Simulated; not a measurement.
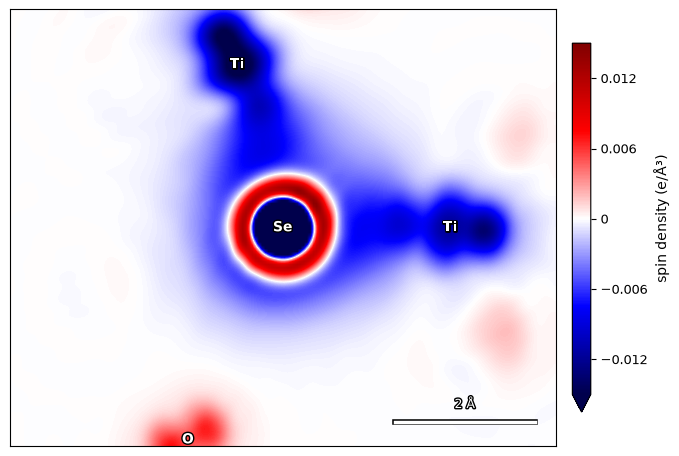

The picture shows: Se on an oxygen site in TiO2 (54-site supercell, charge +1 at the neutral defect's positions). Spin density (up less down): a map on a plane through the defect site (centre) and two of its neighbours; periodic copies of the defect may show near the edges.

Host space group P3_121; k mesh 3×3×1, Gaussian smearing of 0.05 eV; spin-polarised; the charge is compensated by a uniform background, with no correction for the cell's size. The whole host distorts in the relaxation (its database cell isn't a minimum at this level), so more than the defect changes. The Se atom has relaxed 0.7 Å away from where it was put; distances are from its end position. Periodic copies of the defect are only 9.2 Å apart, so its states may overlap. The defect started at one place with small seeded moments; other sites and spin states weren't tried.

All numbers below come from an electronic-structure code, DFT PBE, scalar-relativistic, plane waves, PAW.

Core electrons are frozen (PAW), so the fields are smoothed inside the atomic spheres.

What does the spin density show?

The supercell carries 1.0 μB.
The unpaired spin is localised: about 95 % of it stands above the even share that like atoms far from the site hold, and about 65 % lies on the three atoms within 2.9 Å of the site, out of 54. The largest shares are on the Se atom at the site (70 %).
Shares are sums over atomic cells sized by the Bader volumes, so neighbours' cells catch the tails of the central atom's orbitals, and their own moments can be near zero or opposite.

Timing: 3 timed runs behind this (inputs of 54 atoms) needed 11 s to 7 min of wall time each, on 8 threads of AMD EPYC 7R43 (Zen 3). Launch command: `dft run input.yaml --threads 8 --pin off --max-ram 16384MiB --backend cpu --events-out ev --progress --plain --runs-dir out`. The machines were shared, and the program was a development build.
